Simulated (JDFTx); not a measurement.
# Density-of-states run, with input and output: NaCl

NaCl (Pm-3m, 2 atoms in the cell), computed with Kohn-Sham DFT of a periodic cell, LDA, PseudoDojo-SR-LDA-0.4.1-standard, no spin polarisation (JDFTx 1.7.0 (patched build)).

The structure derives from a Materials Project entry. It belongs to a series of runs on one base structure; here: volume scaled by 0.92.

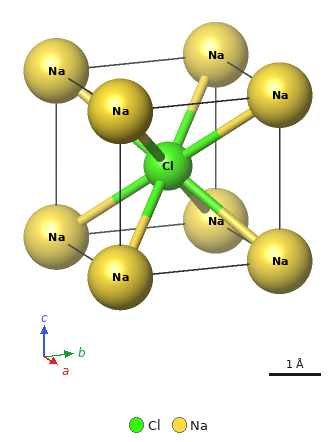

The input geometry (ball-and-stick view of the cell of the calculation, seen slightly off an axis). An atom can appear more than once, as a periodic image. Near neighbours in the periodic cell (some may lie outside the picture): Cl has 8 Na at 2.95 Å; Na has 8 Cl at 2.95 Å.

**Input file**
```
lattice \
    6.4367678536     0.0000000000     0.0000000000 \
    0.0000000000     6.4367678536     0.0000000000 \
    0.0000000000     0.0000000000     6.4367678536
coords-type Cartesian
ion Cl     3.2183839268     3.2183839268     3.2183839268 1
ion Na     0.0000000000     0.0000000000     0.0000000000 1

ion-species pseudo/Cl.upf
ion-species pseudo/Na.upf
elec-cutoff 44 352
elec-ex-corr lda-PW
kpoint-folding 8 8 8
elec-smearing Gauss 0.00018374661
elec-n-bands 14
electronic-SCF nIterations 100 energyDiffThreshold 1e-08
electronic-minimize nIterations 30 energyDiffThreshold 1e-7
converge-empty-states yes
forces-output-coords Cartesian
density-of-states Esigma 0.002 \
  Total \
  OrthoOrbital Cl 1 s \
  OrthoOrbital Cl 1 p \
  OrthoOrbital Na 1 1s \
  OrthoOrbital Na 1 2s \
  OrthoOrbital Na 1 p

dump-name run.$VAR
dump End Ecomponents EigStats BandEigs Kpoints Forces Stress DOS
```

Launched with:
```bash
jdftx -c 1 -i NaCl.in -o NaCl.out
```

**The program's output**
```
*************** JDFTx 1.7.0 (patched build) ***************

Input parsed successfully to the following command list (including defaults):
[... the input with its defaults ...]

---------- Setting up symmetries ----------

Found 48 point-group symmetries of the bravais lattice
Found 48 space-group symmetries with basis
Applied RMS atom displacement 4.37617e-16 bohrs to make symmetries exact.

---------- Initializing the Grid ----------
R =
[      6.43677            0            0  ]
[            0      6.43677            0  ]
[            0            0      6.43677  ]
unit cell volume = 266.688
G =
[    0.97614          0          0  ]
[          0    0.97614          0  ]
[          0          0    0.97614  ]
Minimum fftbox size, Smin = [  56  56  56  ]
Chosen fftbox size, S = [  56  56  56  ]

---------- Initializing tighter grid for wavefunction operations ----------
R =
[      6.43677            0            0  ]
[            0      6.43677            0  ]
[            0            0      6.43677  ]
unit cell volume = 266.688
G =
[    0.97614          0          0  ]
[          0    0.97614          0  ]
[          0          0    0.97614  ]
Minimum fftbox size, Smin = [  40  40  40  ]
Chosen fftbox size, S = [  40  40  40  ]

---------- Exchange Correlation functional ----------
Initalized Slater LDA exchange.
Initalized Perdew-Wang LDA correlation.

---------- Setting up pseudopotentials ----------
Width of ionic core gaussian charges (only for fluid interactions / plotting) set to 0

Reading pseudopotential file 'pseudo/Cl.upf':
  'Cl' pseudopotential, 'SLA  PW   NOGX NOGC' functional
  Generated using ONCVPSP code by D. R. Hamann
  7 valence electrons, 2 orbitals, 6 projectors, 1001 radial grid points, with lMax = 2
    3S    l: 0   occupation:  2.0   eigenvalue: -0.760433
    3P    l: 1   occupation:  5.0   eigenvalue: -0.319777
  Core radius for overlap checks: 1.71 bohrs.

Reading pseudopotential file 'pseudo/Na.upf':
  'Na' pseudopotential, 'SLA  PW   NOGX NOGC' functional
  Generated using ONCVPSP code by D. R. Hamann
  9 valence electrons, 3 orbitals, 4 projectors, 1001 radial grid points, with lMax = 1
    2S    l: 0   occupation:  2.0   eigenvalue: -2.070187
    2P    l: 1   occupation:  6.0   eigenvalue: -1.059373
    3S    l: 0   occupation:  1.0   eigenvalue: -0.103610
  Core radius for overlap checks: 1.48 bohrs.

Initialized 2 species with 2 total atoms.

Folded 1 k-points by 8x8x8 to 512 k-points.

---------- Setting up k-points, bands, fillings ----------
Reduced to 35 k-points under symmetry.
Computing the number of bands and number of electrons
Calculating initial fillings.
nElectrons:  16.000000   nBands: 14   nStates: 35

----- Setting up reduced wavefunction bases (one per k-point) -----
average nbasis = 3717.596 , ideal nbasis = 3717.719

----- Initializing Supercell corresponding to k-point mesh -----
Lattice vector linear combinations in supercell:
[   8   0   0  ]
[   0   8   0  ]
[   0   0   8  ]
Supercell lattice vectors:
[  51.4941  0  0  ]
[  0  51.4941  0  ]
[  0  0  51.4941  ]

---------- Setting up ewald sum ----------
Optimum gaussian width for ewald sums = 2.287738 bohr.
Real space sum over 1331 unit cells with max indices [  5  5  5  ]
Reciprocal space sum over 2197 terms with max indices [  6  6  6  ]

---------- Allocating electronic variables ----------
Initializing wave functions:  linear combination of atomic orbitals
Note: number of bands (14) exceeds available atomic orbitals (9)
Cl pseudo-atom occupations:   s ( 2 )  p ( 5 )
Na pseudo-atom occupations:   s ( 2 1 )  p ( 6 )
	FillingsUpdate:  mu: +0.261121526  nElectrons: 16.000000
LCAOMinimize: Iter:   0  F: -60.7967216816034792  |grad|_K:       -nan  alpha:  1.000e+00
LCAOMinimize: |grad|_K=-nan. Stopping ...

-------- Electronic minimization -----------
Will mix electronic density at each iteration.
	FillingsUpdate:  mu: +0.261121526  nElectrons: 16.000000
	FillingsUpdate:  mu: +0.254626367  nElectrons: 16.000000
SCF: Cycle:  0   F: -60.795719221009755   dF: +1.002e-03   |Residual|: 1.365e-01   |deigs|: 1.896e-01
	FillingsUpdate:  mu: +0.247561480  nElectrons: 16.000000
SCF: Cycle:  1   F: -60.823676000358844   dF: -2.796e-02   |Residual|: 3.039e-02   |deigs|: 2.565e-02
	FillingsUpdate:  mu: +0.245450436  nElectrons: 16.000000
SCF: Cycle:  2   F: -60.825610422837237   dF: -1.934e-03   |Residual|: 8.146e-03   |deigs|: 8.638e-03
	FillingsUpdate:  mu: +0.245050165  nElectrons: 16.000000
SCF: Cycle:  3   F: -60.825636162279814   dF: -2.574e-05   |Residual|: 1.532e-03   |deigs|: 2.776e-03
	FillingsUpdate:  mu: +0.245096291  nElectrons: 16.000000
SCF: Cycle:  4   F: -60.825636955004477   dF: -7.927e-07   |Residual|: 6.385e-04   |deigs|: 2.239e-04
	FillingsUpdate:  mu: +0.245103298  nElectrons: 16.000000
SCF: Cycle:  5   F: -60.825637328195107   dF: -3.732e-07   |Residual|: 1.233e-04   |deigs|: 3.255e-04
	FillingsUpdate:  mu: +0.245101201  nElectrons: 16.000000
SCF: Cycle:  6   F: -60.825637401839515   dF: -7.364e-08   |Residual|: 2.605e-05   |deigs|: 8.651e-05
	FillingsUpdate:  mu: +0.245103054  nElectrons: 16.000000
SCF: Cycle:  7   F: -60.825637433379335   dF: -3.154e-08   |Residual|: 1.147e-05   |deigs|: 1.359e-04
	FillingsUpdate:  mu: +0.245104381  nElectrons: 16.000000
SCF: Cycle:  8   F: -60.825637440178312   dF: -6.799e-09   |Residual|: 4.058e-06   |deigs|: 6.657e-05
	FillingsUpdate:  mu: +0.245104539  nElectrons: 16.000000
SCF: Cycle:  9   F: -60.825637443559991   dF: -3.382e-09   |Residual|: 7.945e-07   |deigs|: 1.275e-04
SCF: Converged (|Delta E|<1.000000e-08 for 2 iters).

Setting wave functions to eigenvectors of Hamiltonian
Converging empty states (this may take a while): |deigs|: 1.542e-03

# Stress tensor in Cartesian coordinates [Eh/a0^3]:
[  3.60897e-05            0            0  ]
[            0  3.60897e-05            0  ]
[            0            0  3.60897e-05  ]

# Ionic positions in cartesian coordinates:
ion Cl   3.218383926800001   3.218383926800001   3.218383926800001 1
ion Na   0.000000000000000   0.000000000000000   0.000000000000000 1

# Forces in Cartesian coordinates:
force Cl   0.000000000000000  -0.000000000000000  -0.000000000000000 1
force Na  -0.000000000000000  -0.000000000000000  -0.000000000000000 1

# Energy components:
   Eewald =      -36.5006642497755323
       EH =       19.0955902543071083
     Eloc =      -54.3113906011725689
      Enl =      -12.5984870100802038
      Exc =      -11.1778953251007760
 Exc_core =        1.3131385542434697
       KE =       33.3540709340185160
-------------------------------------
     Etot =      -60.8256374435599909
       TS =        0.0000000000000000
-------------------------------------
        F =      -60.8256374435599909

IonicMinimize: Iter:   0  F: -60.825637443559991  |grad|_K:       -nan
IonicMinimize: None of the convergence criteria satisfied after 0 iterations.

#--- Lowdin population analysis ---
# oxidation-state Cl -0.622
# oxidation-state Na +0.673

Dumping 'run.eigStats' ...
	eMin: -1.714567 at state 0 ( [ +0.000000 +0.000000 +0.000000 ] spin 0 )
	HOMO: +0.104215 at state 14 ( [ +0.000000 +0.500000 +0.500000 ] spin 0 )
	mu  : +0.245105
	LUMO: +0.246951 at state 0 ( [ +0.000000 +0.000000 +0.000000 ] spin 0 )
	eMax: +0.704818 at state 34 ( [ +0.500000 +0.500000 +0.500000 ] spin 0 )
	HOMO-LUMO gap: +0.142736
	Optical gap  : +0.164125 at state 0 ( [ +0.000000 +0.000000 +0.000000 ] spin 0 )

WARNING: weighted densities of states are not symmetrized: those that the symmetries change (such as of
a px orbital, of one of several like atoms, of a slice or a sphere) need 'symmetries none'.
Done!
```

**Summary**

```csv
quantity,value
outcome,converged
space group (tolerance 0.01 Å),Pm-3m (221)
electrons treated,16
free energy,−1655.1499 eV
gap on the k-point mesh,3.88 eV
pressure,−1.06 GPa
largest force (length of the vector),under 0.001 eV/Å
hardware,"1 thread of Intel Xeon @ 2.50GHz (Skylake/Cascade Lake), 32 GiB of memory available, shared host"
wall time,52 s
peak memory,0.13 GiB
```
